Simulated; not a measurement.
# What a change does: band-structure calculation on MgO

System: MgO (Fm-3m, 2 atoms in the cell).
Method of run 1: DFT PBE0, scalar-relativistic, plane waves, PAW, no spin polarisation.

The structure derives from an entry of the Crystallography Open Database. Text and figures count atoms from 1; the logs count them from 0 in places.

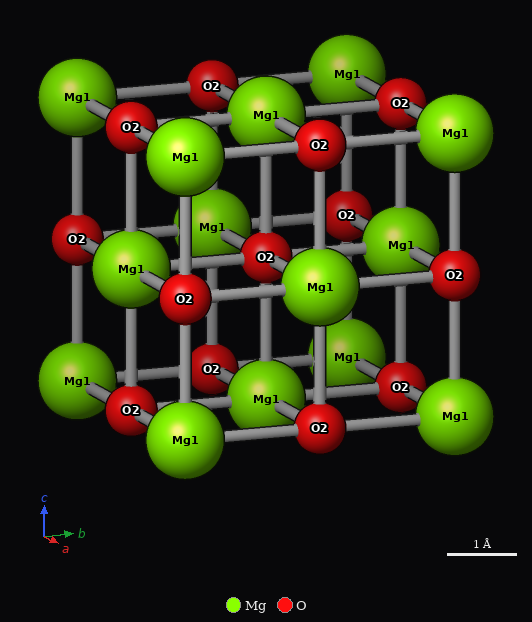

Fig. 1: The input geometry (ball-and-stick view of the cell 4 times as large as that of the calculation, set on its symmetry axes, seen slightly off an axis; atoms are numbered from 1 in the order of the input). Near neighbours in the crystal (not all of them lie inside the picture): Mg has 6 O at 2.13 Å; O has 6 Mg at 2.13 Å.

**Input, run 1**
```yaml
crystal:
  lattice:
    - [0.0, 2.1268522582, 2.1268522582]
    - [2.1268522582, 0.0, 2.1268522582]
    - [2.1268522582, 2.1268522582, 0.0]
  atoms:
    - { symbol: Mg, position: [0.0, 0.0, 0.0] }
    - { symbol: O, position: [0.5, 0.5, 0.5] }
basis:
  ecutwfc: 420
kpoints:
  mp_grid: { grid: [8, 8, 8] }
  band_path:
    path:
      - [[0.0, 0.0, 0.0], [0.5, 0.0, 0.5], [0.625, 0.25, 0.625]]
      - [[0.375, 0.375, 0.75], [0.0, 0.0, 0.0], [0.5, 0.5, 0.5], [0.5, 0.25, 0.75], [0.5, 0.0, 0.5]]
    npoints: 4
hamiltonian:
  xc: pbe0
scf:
  occupations: { method: gaussian, width: 0.02 }
output:
  forces: true
  stress: true
  eigenvalues: true
  populations: true
  dos: { projected: true, de: 0.02 }
  bader: false
  write_density: true
  write_potential: true
  elf: true
  volumetric_format: npy
```

Command:
```bash
dft run input.yaml --threads 2 --pin off --max-ram 5120MiB --backend cpu --events-out ev --progress --plain --runs-dir out
```

Hardware: 2 threads of Arm Neoverse V1, 24 GiB of memory available, shared host.

**Output, shortened to warnings, some set-up lines, iterations and results (run 1)**
```
Warning: output.stress: scf.convergence.dr2_threshold = 1e-7 eV (the SCF's general default) is looser than the 2e-10 eV advised for a printed stress (1e-10 eV for each atom of the cell: 2). What an SCF threshold leaves in a stress goes as its square root, and in the free energy as the threshold itself, and one threshold admits the most on a small cell: of the crystals measured, under no hybrid …
Warning: output.stress: scf.exx.energy_threshold = 1e-6 eV is looser than the 2e-8 eV advised for a stress under a hybrid functional (1e-8 eV for each atom of the cell: 2). Every SCF of the exchange loop can meet its threshold on dr2 while the loop round them stops early: no threshold on dr2 bounds what that leaves in the stress. Set scf.exx.energy_threshold to 2e-8 eV or tighter. The threshold …
Basis set: ecut = 420 eV, 339 PW (Γ), exchange–correlation on 48×48×48 points (8 copies of the dense FFT grid, shifted against one another)
Symmetry: 48 space group operations
k-points: 29 of 512
Initial density: superposition of atomic densities (neutral atoms: chi_scale 0, normalization atom), corrected by the library's trained network
[...]
SCF iter   1: F=—  HF=-2494.139311 eV  |F-HF|=—  |Δ(HF+E_count)|=         —  Δρ=5.20e-4  dr2=7.72e-6  ethr=1.77e-3  ⟨swp⟩=2.1  Hψ=2281  notcnv=0
SCF iter   2: F=-2494.139472 eV  HF=-2494.139432 eV  |F-HF|=4.06e-5  |Δ(HF+E_count)|=   1.20e-4  Δρ=2.60e-4  dr2=1.68e-6  ethr=4.82e-8  ⟨swp⟩=3.7  Hψ=870  notcnv=0  defer=3
SCF 1 stopped early in 2 iterations: F = -2494.139472 eV  dr2 = 1.68e-6
SCF iter   1: F=—  HF=-2494.587538 eV  |F-HF|=—  |Δ(HF+E_count)|=         —  Δρ=7.35e-3  dr2=6.08e-3  ethr=1.05e-7  ⟨swp⟩=6.5  Hψ=1722  notcnv=0
SCF iter   2: F=—  HF=-2494.585245 eV  |F-HF|=—  |Δ(HF+E_count)|=   2.29e-3  Δρ=3.79e-3  dr2=1.40e-3  ethr=1.05e-7  ⟨swp⟩=4.2  Hψ=1028  notcnv=0
[... 5 lines ...]
SCF iter   1: F=—  HF=-2494.589201 eV  |F-HF|=—  |Δ(HF+E_count)|=         —  Δρ=1.22e-4  dr2=2.63e-6  ethr=1.50e-6  ⟨swp⟩=2.1  Hψ=699  notcnv=0
SCF iter   2: F=—  HF=-2494.589200 eV  |F-HF|=—  |Δ(HF+E_count)|=   8.25e-7  Δρ=1.40e-5  dr2=6.00e-8  ethr=1.57e-8  ⟨swp⟩=3.1  Hψ=715  notcnv=0
SCF iter   3: F=—  HF=-2494.589200 eV  |F-HF|=—  |Δ(HF+E_count)|=   1.94e-7  Δρ=1.09e-5  dr2=2.38e-8  ethr=9.51e-11  ⟨swp⟩=4.0  Hψ=1047  notcnv=0
SCF iter   4: F=-2494.589200 eV  HF=-2494.589200 eV  |F-HF|=2.00e-11  |Δ(HF+E_count)|=   7.41e-9  Δρ=1.02e-6  dr2=1.47e-10  ethr=9.51e-11  ⟨swp⟩=3.0  Hψ=684  notcnv=0
SCF 3 converged in 4 iterations: F = -2494.589200 eV  dr2 = 1.47e-10
  Residual-converged pass: ⟨swp⟩=3.0  Hψ=631  notcnv=0  max |occ|·‖R‖ = 2.4e-6 eV (tolerance 2.4e-6 eV)  dr2=1.47e-10  dr2_onsite=1.03e-11  max |Δocc| = 0.0e0
hybrid outer 2: dexx = +2.070e-7 eV, tail = 1.53e-8 eV, Δε = 4.00e-3 eV (about 1.56e-4 eV left of the loop's levels)
NSCF: frozen V_eff on 26 k-points
hybrid SCF converged: 2 outer / 10 inner (+2 warm-up), last move |dexx| = 2.07e-7 eV, tail = 1.53e-8 eV
Stability not checked: this state was not tested for a lower state beside it, because the functional holds exact exchange (a hybrid, or Hartree-Fock), whose exchange loop this test does not read (fock_operator; see scf.lower_state_search)
Free energy (F): -2494.589200 eV
Frozen-core exchange: fock
Harris-Foulkes:  -2494.589200 eV  (|F-HF|=2.00e-11)
Internal energy: -2494.589200 eV  (E = F + TS)
E sigma→0 (E₀):  -2494.589200 eV
Fermi energy:    9.596660 eV
--- Per-component energies (eV) ---
  E_band       = -352.607528
  E_kinetic    = 255.991790
  E_local      = -1621.441232  (includes V_loc(G=0)·N_el)
  E_nonlocal   = 141.165145
  E_hartree    = 561.945551
  E_xc         = -81.163515
  E_vxc        = -103.965434  (∫ρ·V_xc dr)
  E_exx        = -78.081158  (= α·E_x^exact, valence–valence)
  E_paw        = -396.204259  (= ΣΔE_a)
  E_vpaw       = 7.910800  (= ΣTr[D̂ρ^β])
  E_aug_tail   = 0.002452  (compensation charges beyond the density's cutoff)
  E_ewald      = -1276.744171
  E_core_change = -0.059803  (= ΣΔE_core)
  E_smearing   = -0.000000  (= −TS)
  E_closure    = 0.000001  (closes the sum)
  Σ components = -2494.589200   (vs F -2494.589200, Δ=0.00e0)
--- Forces (eV/Å), atoms counted from 1 ---
  atom   1  Mg     0.00000000    -0.00000000     0.00000000
  atom   2  O      0.00000000    -0.00000000    -0.00000000
  max |Σ_I F_I| component: 2.23e-29 eV/Å
--- Stress (GPa, compression-positive) ---
       -5.653520       0.000000      -0.000000
       -0.000000      -5.653520       0.000000
        0.000000       0.000000      -5.653520
  P = ⅓ Tr σ = -5.6535 GPa (-56.535 kbar)
--- Löwdin populations: 2 sites ---
  site symbol       q [e]
     0     Mg      8.4440
     1      O      7.4119
  spilling = 0.009003 (of n_electrons = 16.000000)
```

Run 2 used a changed input.

**The two runs side by side**

```csv
quantity,run 1,run 2
outcome,converged,converged
free energy per atom (eV),−1247.2946,−1247.1680
gap on the mesh (eV),6.91,6.17
pressure (GPa),−5.65,−5.74
largest force (eV/Å),0.000,0.000
SCF iterations,12,12
irreducible k-points,29,29
plane waves at Γ,339,339
wall time (shared host),54 s,55 s
```

What was changed in the input?

The change (lines with − go, lines with + come):
```diff
-  xc: pbe0
+  xc: hse06
```

The total energies belong to different methods, so their difference says nothing on which is more stable or more accurate. The gap on the mesh goes from 6.91 to 6.17 eV. The functional changes from PBE0 to HSE06. The number of SCF iterations is the same.

**Output, shortened to warnings, some set-up lines, iterations and results (run 2)**
```
Warning: output.stress: scf.convergence.dr2_threshold = 1e-7 eV (the SCF's general default) is looser than the 2e-10 eV advised for a printed stress (1e-10 eV for each atom of the cell: 2). What an SCF threshold leaves in a stress goes as its square root, and in the free energy as the threshold itself, and one threshold admits the most on a small cell: of the crystals measured, under no hybrid …
Warning: output.stress: scf.exx.energy_threshold = 1e-6 eV is looser than the 2e-8 eV advised for a stress under a hybrid functional (1e-8 eV for each atom of the cell: 2). Every SCF of the exchange loop can meet its threshold on dr2 while the loop round them stops early: no threshold on dr2 bounds what that leaves in the stress. Set scf.exx.energy_threshold to 2e-8 eV or tighter. The threshold …
Basis set: ecut = 420 eV, 339 PW (Γ), exchange–correlation on 48×48×48 points (8 copies of the dense FFT grid, shifted against one another)
Symmetry: 48 space group operations
k-points: 29 of 512
Initial density: superposition of atomic densities (neutral atoms: chi_scale 0, normalization atom), corrected by the library's trained network
[...]
SCF iter   1: F=—  HF=-2494.139442 eV  |F-HF|=—  |Δ(HF+E_count)|=         —  Δρ=5.29e-4  dr2=8.11e-6  ethr=1.77e-3  ⟨swp⟩=2.1  Hψ=2281  notcnv=0
SCF iter   2: F=-2494.139603 eV  HF=-2494.139562 eV  |F-HF|=4.05e-5  |Δ(HF+E_count)|=   1.20e-4  Δρ=2.65e-4  dr2=1.80e-6  ethr=5.07e-8  ⟨swp⟩=3.7  Hψ=865  notcnv=0  defer=3
SCF 1 stopped early in 2 iterations: F = -2494.139603 eV  dr2 = 1.80e-6
SCF iter   1: F=—  HF=-2494.335483 eV  |F-HF|=—  |Δ(HF+E_count)|=         —  Δρ=7.73e-3  dr2=6.27e-3  ethr=1.12e-7  ⟨swp⟩=6.4  Hψ=1713  notcnv=0
SCF iter   2: F=—  HF=-2494.333078 eV  |F-HF|=—  |Δ(HF+E_count)|=   2.41e-3  Δρ=3.89e-3  dr2=1.28e-3  ethr=1.12e-7  ⟨swp⟩=4.0  Hψ=994  notcnv=0
[... 5 lines ...]
SCF iter   1: F=—  HF=-2494.335965 eV  |F-HF|=—  |Δ(HF+E_count)|=         —  Δρ=8.13e-5  dr2=1.12e-6  ethr=1.21e-6  ⟨swp⟩=2.1  Hψ=699  notcnv=0
SCF iter   2: F=—  HF=-2494.335964 eV  |F-HF|=—  |Δ(HF+E_count)|=   3.63e-7  Δρ=1.63e-5  dr2=4.74e-8  ethr=6.82e-9  ⟨swp⟩=3.2  Hψ=780  notcnv=0
SCF iter   3: F=—  HF=-2494.335965 eV  |F-HF|=—  |Δ(HF+E_count)|=   1.91e-7  Δρ=1.67e-5  dr2=3.83e-8  ethr=1.12e-10  ⟨swp⟩=4.0  Hψ=1047  notcnv=0
SCF iter   4: F=-2494.335964 eV  HF=-2494.335964 eV  |F-HF|=2.04e-10  |Δ(HF+E_count)|=   1.32e-8  Δρ=1.62e-6  dr2=6.20e-10  ethr=1.12e-10  ⟨swp⟩=3.0  Hψ=695  notcnv=0
SCF 3 converged in 4 iterations: F = -2494.335964 eV  dr2 = 6.20e-10
  Residual-converged pass: ⟨swp⟩=3.0  Hψ=638  notcnv=0  max |occ|·‖R‖ = 2.4e-6 eV (tolerance 2.4e-6 eV)  dr2=6.16e-10  dr2_onsite=7.75e-11  max |Δocc| = 0.0e0
hybrid outer 2: dexx = +1.615e-7 eV, tail = 1.07e-8 eV, Δε = 3.95e-3 eV (about 1.43e-4 eV left of the loop's levels)
NSCF: frozen V_eff on 26 k-points
hybrid SCF converged: 2 outer / 10 inner (+2 warm-up), last move |dexx| = 1.62e-7 eV, tail = 1.07e-8 eV
Stability not checked: this state was not tested for a lower state beside it, because the functional holds exact exchange (a hybrid, or Hartree-Fock), whose exchange loop this test does not read (fock_operator; see scf.lower_state_search)
Free energy (F): -2494.335965 eV
Frozen-core exchange: fock
Harris-Foulkes:  -2494.335965 eV  (|F-HF|=2.04e-10)
Internal energy: -2494.335965 eV  (E = F + TS)
E sigma→0 (E₀):  -2494.335965 eV
Fermi energy:    9.620355 eV
--- Per-component energies (eV) ---
  E_band       = -345.988216
  E_kinetic    = 255.996560
  E_local      = -1621.296216  (includes V_loc(G=0)·N_el)
  E_nonlocal   = 141.017324
  E_hartree    = 561.933861
  E_xc         = -84.662762
  E_vxc        = -107.478078  (∫ρ·V_xc dr)
  E_exx        = -71.386919  (= α·E_x^exact, valence–valence)
  E_paw        = -399.134548  (= ΣΔE_a)
  E_vpaw       = 4.675709  (= ΣTr[D̂ρ^β])
  E_aug_tail   = 0.002448  (compensation charges beyond the density's cutoff)
  E_ewald      = -1276.744171
  E_core_change = -0.061541  (= ΣΔE_core)
  E_smearing   = -0.000000  (= −TS)
  E_closure    = 0.000001  (closes the sum)
  Σ components = -2494.335965   (vs F -2494.335965, Δ=0.00e0)
--- Forces (eV/Å), atoms counted from 1 ---
  atom   1  Mg    -0.00000000     0.00000000     0.00000000
  atom   2  O      0.00000000    -0.00000000     0.00000000
  max |Σ_I F_I| component: 1.82e-29 eV/Å
--- Stress (GPa, compression-positive) ---
       -5.740480       0.000000      -0.000000
       -0.000000      -5.740480       0.000000
       -0.000000      -0.000000      -5.740480
  P = ⅓ Tr σ = -5.7405 GPa (-57.405 kbar)
--- Löwdin populations: 2 sites ---
  site symbol       q [e]
     0     Mg      8.4440
     1      O      7.4118
  spilling = 0.009010 (of n_electrons = 16.000000)
```

For both runs: Warnings: the exchange loop's threshold is looser than advised for the stress; the SCF threshold is looser than advised for the printed stress. The cell is under a tension of 5.7 GPa at this level, so it is not at its volume of zero pressure.
